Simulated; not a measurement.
System: TlI.

Input

```
crystal:
  lattice:
    - [2.2886787154, -6.3459144529, 0.0]
    - [2.2886787154, 6.3459144529, 0.0]
    - [0.0, 0.0, 5.0972084388]
  atoms:
    - { symbol: Tl, position: [0.6049933791, 0.3950066209, 0.25] }
    - { symbol: Tl, position: [0.3950066209, 0.6049933791, 0.75] }
    - { symbol: I, position: [0.8640237598, 0.1359762402, 0.25] }
    - { symbol: I, position: [0.1359762402, 0.8640237598, 0.75] }
basis:
  ecutwfc: 420
kpoints:
  mp_grid: { grid: [6, 6, 6] }
  band_path: { path: [VBM, CBM], npoints: 2 }
hamiltonian:
  xc: pbesol
scf:
  occupations: { method: gaussian, width: 0.02 }
output:
  forces: true
  stress: true
  eigenvalues: true
  write_density: true
  write_potential: true
  elf: true
  volumetric_format: npy
```

Launched as:

```sh
dft run input.yaml --threads 2 --pin off --max-ram 5632MiB --backend cpu --events-out ev --progress --plain --runs-dir out
```

Below, planes, directions and counts refer to the conventional cell (a = 4.58 Å, b = 12.69 Å, c = 5.10 Å, α = 90.00°, β = 90.00°, γ = 90.00°).

Space group Cmcm.

All numbers below come from DFT PBEsol, scalar-relativistic, plane waves, PAW.

### Predict the valence pseudo-density and electron localisation function between the atoms.

Tl–I (3.29 Å): the density is about 0.17 e/Å³ at the midpoint; the ELF is about 0.25 at the midpoint.

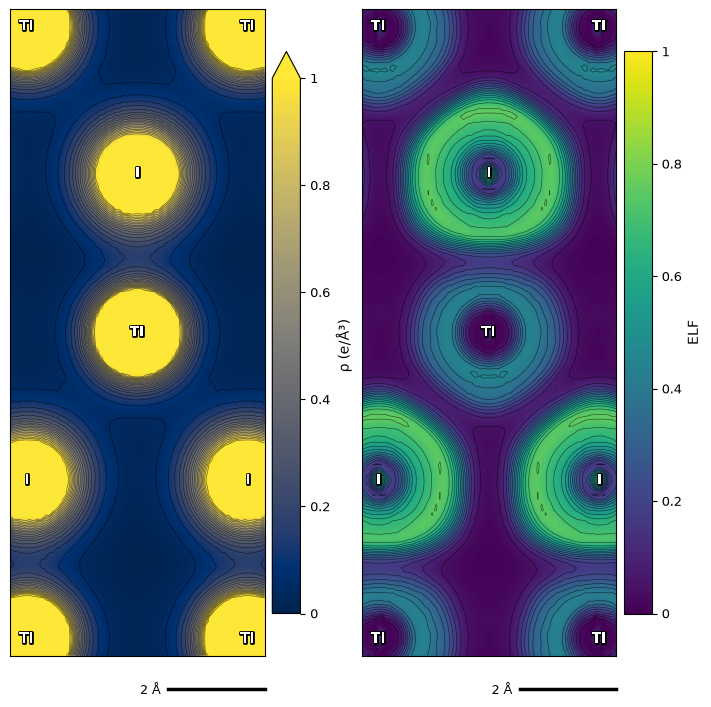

Computed valence pseudo-density and electron localisation function on the (001) plane of the conventional cell, in this order. 

Timing: the PBEsol single point behind this (4 atoms in its input) needed 24 s (wall time) on 2 threads of Arm Neoverse V2, with a peak memory of 0.54 GiB. The host was shared, and the program was a development build.
